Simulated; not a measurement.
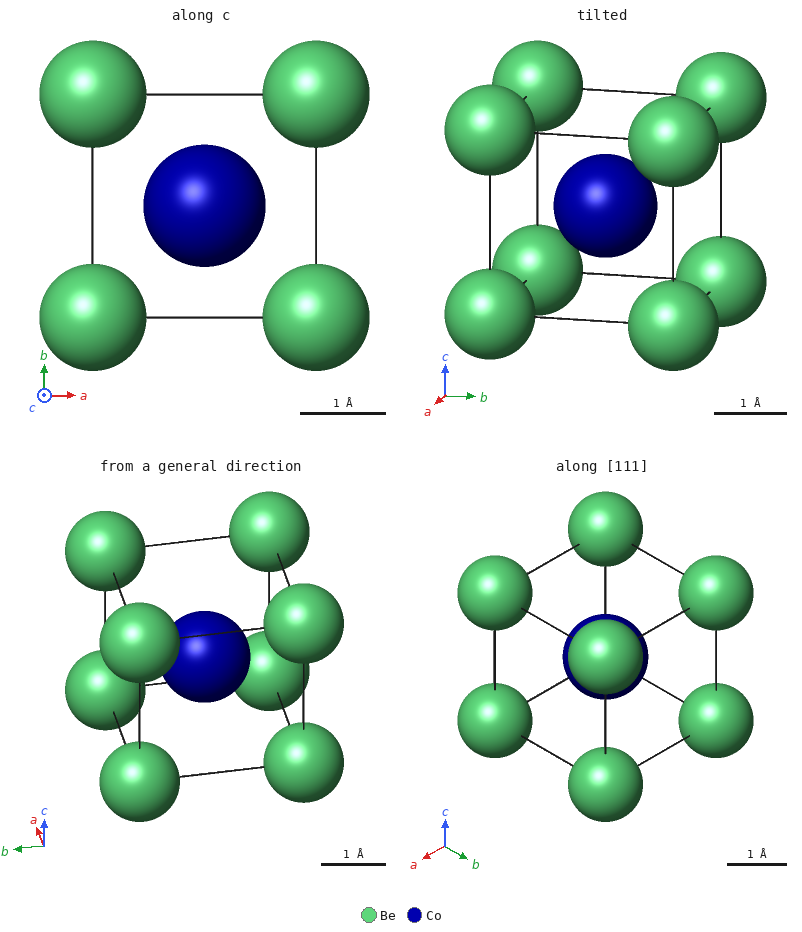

Spheres-only drawing of the structure, looking along the c axis, slightly off an axis, from a general direction and along [111]. The edges of the conventional unit cell are marked.

Question: What is the formula unit?

Answer: BeCo. The cell holds 1 Be, 1 Co, counting shared atoms by their share.

Question: To which lattice type does it belong?

Answer: Primitive cubic.

Question: Which structure type is it?

Answer: Caesium chloride (CsCl, B2) type.

Source of the structure: a structure as deposited in the Crystallography Open Database. The cell was then strained or its atoms displaced on purpose. It was run through an electronic-structure code as a DFT input.

At this level of theory the cell isn't at rest (stretched, at -12 GPa), so its distances can differ from those at equilibrium, the more so the softer the solid.

Run time: the run behind this (2 atoms in its input) needed 6.2 s on one thread of Arm Neoverse V1, with a peak memory of 0.31 GiB. The host was shared with other jobs. The program was a development build.
